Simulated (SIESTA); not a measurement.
# Energy of NbRu$_{3}$ along an even scaling of the cell

System: NbRu$_{3}$ (Pm-3m, 4 atoms in the cell).
Method: Kohn-Sham DFT of a periodic cell, PBEsol, PseudoDojo 0.4 standard, converted to PSML, no spin polarisation (SIESTA 5.4.2).

The 7 runs differ only in the geometry, by an even scaling of the cell at fixed fractional positions. The structure derives from a Materials Project entry.

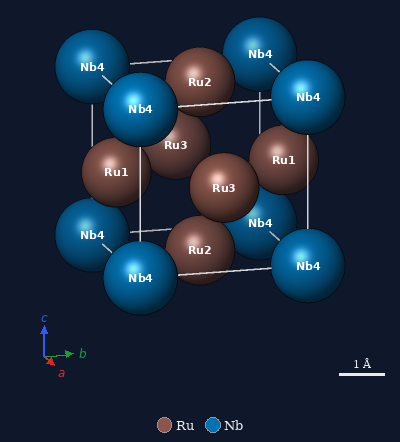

Figure 1. The structure of run 4 (spheres-only view of the cell of the calculation, seen slightly off an axis; atoms are numbered from 1 in the order of the input). An atom can appear more than once, as a periodic image.

### Input of run 4
```
SystemName                      NbRu3
SystemLabel                     NbRu3
NumberOfSpecies                 2
NumberOfAtoms                   4
%block ChemicalSpeciesLabel
  1  44 Ru
  2  41 Nb
%endblock ChemicalSpeciesLabel

LatticeConstant                 1.0 Ang
%block LatticeVectors
     3.8851109900     0.0000000000     0.0000000000
     0.0000000000     3.8851109900     0.0000000000
     0.0000000000     0.0000000000     3.8851109900
%endblock LatticeVectors
AtomicCoordinatesFormat         Fractional
%block AtomicCoordinatesAndAtomicSpecies
     0.5000000000     0.0000000000     0.5000000000  1  Ru
     0.5000000000     0.5000000000     0.0000000000  1  Ru
     0.0000000000     0.5000000000     0.5000000000  1  Ru
     0.0000000000     0.0000000000     0.0000000000  2  Nb
%endblock AtomicCoordinatesAndAtomicSpecies

%block kgrid.MonkhorstPack
    7   0   0  0.0
    0   7   0  0.0
    0   0   7  0.0
%endblock kgrid.MonkhorstPack
XC.Functional                   GGA
XC.Authors                      PBEsol
PAO.BasisSize                   DZP
PAO.EnergyShift                 0.003 Ry
Mesh.Cutoff                     800 Ry
OccupationFunction              FD
ElectronicTemperature           0.05 eV
MaxSCFIterations                120
SCF.MustConverge                false
SCF.Mixer.Method                Pulay
SCF.Mixer.Weight                0.25
SCF.Mixer.History               8
SCF.DM.Tolerance                5.0e-05
SCF.H.Tolerance                 1.0e-03 eV
WriteForces                     true
Charge.Mulliken                 end
Charge.Hirshfeld                end
Charge.Voronoi                  end
SaveRho                         true
SaveElectrostaticPotential      true
%block PAO.Basis
  Ru 5
  n=4 0 2
    3.003 0.000
  n=5 0 2
    8.548 0.000
  n=4 1 2
    3.442 0.000
  n=5 1 1
    8.548
  n=4 2 2
    5.925 0.000
  Nb 5
  n=4 0 2
    3.366 0.000
  n=5 0 2
    9.113 0.000
  n=4 1 2
    3.905 0.000
  n=5 1 1
    9.113
  n=4 2 2
    7.312 0.000
%endblock PAO.Basis
```

Command:
```bash
siesta < NbRu3.fdf > NbRu3.out 2>&1
```

Run 3 has the same physical settings and fractional positions; its lattice vectors (Å) are:
```
   3.859036    0.000000    0.000000
   0.000000    3.859036    0.000000
   0.000000    0.000000    3.859036
```

### Results, with one run withheld

| run | volume per atom (Å³) | free energy per atom, from the lowest run given (meV) | pressure (GPa) |
| --- | --- | --- | --- |
| 1 | 13.781 | 28.05 | 15.61 |
| 2 | 14.074 | 6.57 | 8.13 |
| 3 | 14.367 | ? | ? |
| 4 | 14.661 | 0.00 | −4.01 |
| 5 | 14.954 | 11.98 | −9.19 |
| 6 | 15.247 | 33.16 | −13.74 |
| 7 | 15.540 | 62.18 | −17.95 |

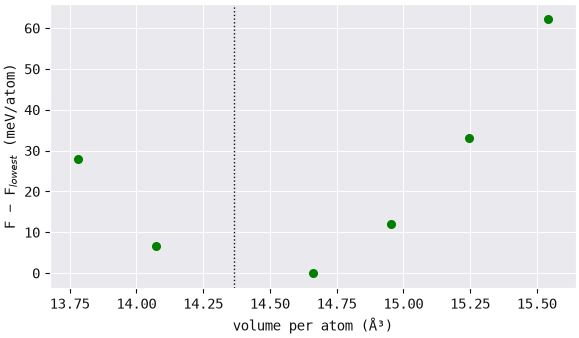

Figure 2. Free energy per atom of the runs given; the dotted line marks run 3.

Fit the runs given and predict run 3.

A cubic polynomial in V^(−2/3) (the Birch–Murnaghan form), fitted to the 6 runs given, misses them by at most 0.10 meV per atom. With x = V^(−2/3) − 0.16674 Å⁻², it reads F = 0.59727 − 3731.2 x + 1.0285e+06 x² + 1.6538e+06 x³ (meV per atom). At run 3 it gives −2.32 meV per atom, and the run itself gives −2.39. The slope of the fit gives a pressure −dF/dV of 1.73 GPa there, and the run prints 1.64 GPa. The two needn't agree exactly: the fit is approximate, and the printed stress carries an error of its own. The fit has its minimum at 14.452 Å³ per atom, where V d²F/dV² gives 290 GPa: the bulk modulus at this level, since symmetry fixes the shape and the positions.

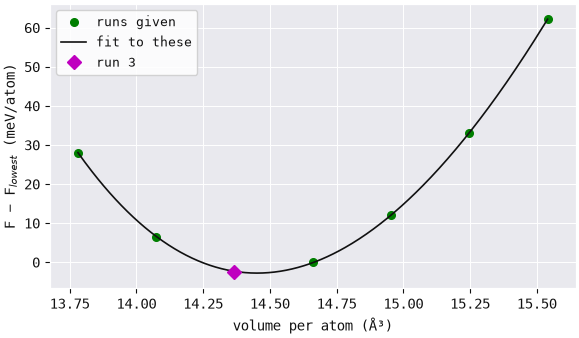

Figure 3. The fit and the withheld run.

### Some lines of the output (run 3)
```
[...]
outcell: Cell volume (Ang**3)        :     57.4694
stepf: Fermi-Dirac step function
siesta: Etot    =     -9935.273378
siesta: FreeEng =     -9935.304641
        iscf     Eharris(eV)        E_KS(eV)     FreeEng(eV)     dDmax    Ef(eV) dHmax(eV)
siesta: E_KS(eV) =            -9940.0843
siesta: E_KS - E_eggbox =     -9940.0843
siesta: Etot    =     -9940.084292
siesta: FreeEng =     -9940.115102
siesta:         Fermi =      -5.566979
siesta: Cell volume =         57.469361 Ang**3
    Orbital volume contribution        =           6.038040 eV
```

Notes: Points of doubt noted for this run: mulliken charges of long orbitals. With a small basis of atomic orbitals these values can differ much from converged plane-wave results.

Time and hardware: 7 timed runs behind this (PBEsol single point; inputs of 4 atoms) took 3.4 to 4.3 min of wall time each (median 3.9 min), on one thread of Arm Neoverse V1. The hosts were shared with other jobs, which can slow a run.
